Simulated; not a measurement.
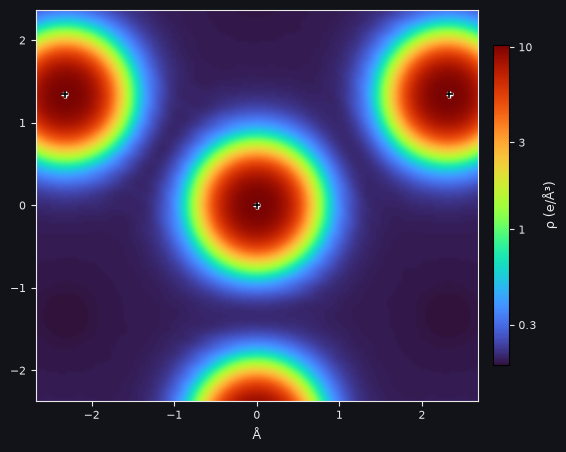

The valence pseudo-density on a plane through atoms (crosses mark nuclei in the plane).

Theory: Kohn-Sham DFT of a periodic cell, PBEsol, built-in PAW.

Candidates:
A. AlPt, a = 3.05 Å, b = 3.05 Å, c = 3.05 Å, α = 90.00°, β = 90.00°, γ = 90.00°. Space group Pm-3m; a cell that goes back to a database of computed crystals (as listed there, or changed since), not necessarily the ambient phase; computed pressure about 2 GPa in this cell.
B. CSO, a = 6.63 Å, b = 6.63 Å, c = 6.11 Å, α = 90.00°, β = 90.00°, γ = 120.00°. Space group R3m; a cell that goes back to a database of computed crystals (as listed there, or changed since), not necessarily the ambient phase; not relaxed (largest force 1.6 eV/Å).
C. Ti, a = 4.66 Å, b = 4.66 Å, c = 2.88 Å, α = 90.00°, β = 90.00°, γ = 120.00°. Space group P6/mmm; a cell that goes back to a database of computed crystals (as listed there, or changed since), not necessarily the ambient phase; computed pressure about −9 GPa in this cell.

Question: Which system is this?

Answer: Candidate C: Ti on the (001) plane of the conventional cell, which holds Ti. Ti–Ti (2.69 Å): ρ at the midpoint is about 0.2 e/Å³.

Timing: 3 timed runs behind this (PBEsol single point; inputs of 2 to 3 atoms) took 0.92 to 2.7 s of wall time each, on 2 threads of AMD EPYC 7R13 (Zen 3). Launch command: `dft run input.yaml --threads 2 --pin off --max-ram 5632MiB --backend cpu --events-out ev --progress --plain --runs-dir out`. The hosts were shared, and the program was a development build.
